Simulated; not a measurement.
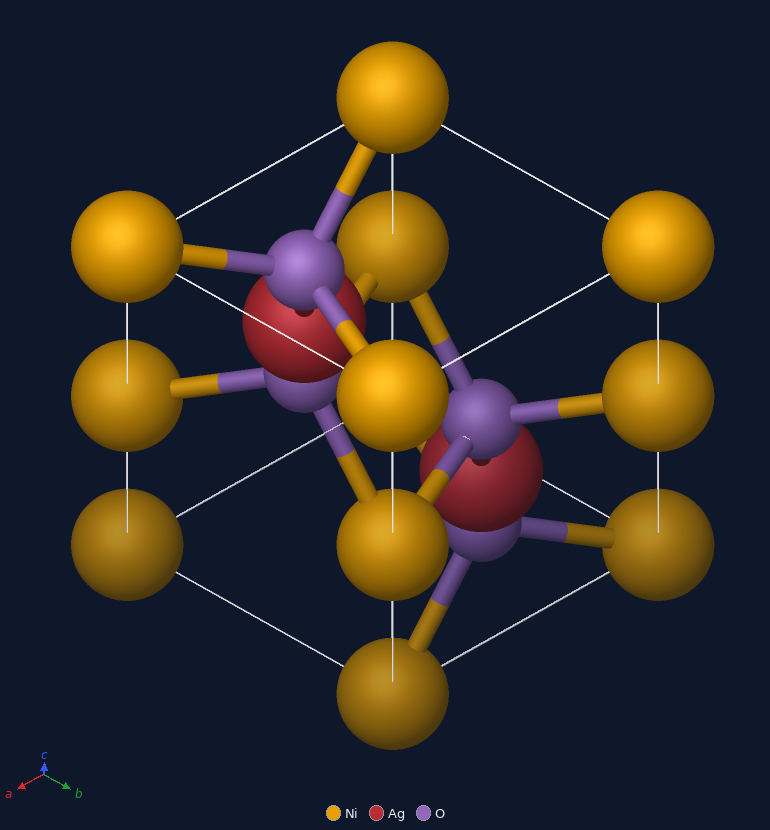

This ball-and-stick model is shown along [111]. The frame is the conventional unit cell; atoms at its boundary are shown with their periodic copies.

Cell: a = 2.962 Å, b = 2.962 Å, c = 12.331 Å, α = 90.00°, β = 90.00°, γ = 120.00°.

The composition is NiAgO$_{2}$.

Q: What does the coordination shell of O look like?

A: Three Ni and one Ag in a distorted tetrahedral arrangement (about 2.0 Å to Ni, 2.1 Å to Ag).

Q: Describe the connectivity.

A: The bonds build a three-dimensional framework.

The structure comes from a structure listed in the Materials Project. The geometry comes from a coarse first relaxation with the program, DFT PBE, scalar-relativistic, plane waves, PAW.

The PBE cell relaxation behind this (8 atoms in its input) took 67 s of wall time on one thread of Arm Neoverse V2, with a peak memory of 0.48 GiB. The host was shared, so the time is rough. The program was a development build.
